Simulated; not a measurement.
The structure in question:

```
Li F
1.0
     2.84823    0.00000    0.00000
     0.00000    2.84823    0.00000
     0.00000    0.00000    4.02800
Li F
2 2
Cartesian
  1.4241 1.4241 3.8030
  0.0000 0.0000 1.7890
  1.4241 1.4241 2.0140
  0.0000 0.0000 0.0000
```

> Before looking at a picture, describe the arrangement of atoms.

The structure is one of LiF. It belongs to space group I4mm (No. 107) and has a body-centred tetragonal lattice. One cell contains 2 Li, 2 F, 4 atoms in all. Taking every contact within bonding distance, one finds Li 6 and F 6.

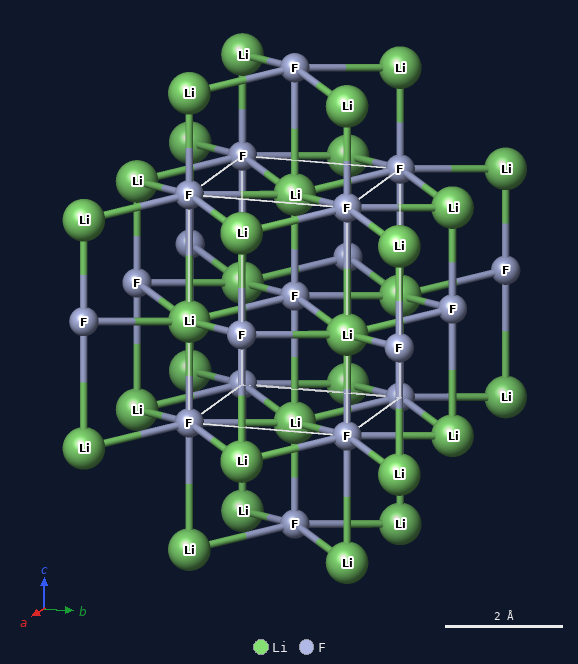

Crystal structure, ball-and-stick style, seen slightly off an axis. The outline marks the conventional unit cell. Every bond is drawn to its end, so some atoms lie outside the box. Colours: lithium green, fluorine light blue.

The structure comes from a structure as deposited in the Crystallography Open Database. The cell was then strained or its atoms displaced on purpose. It was run through an electronic-structure code as a DFT input.

Timing: the PBEsol single point behind this (2 atoms in its input) took 1.3 s of wall time on one thread (processor not recorded). The program was a development build.
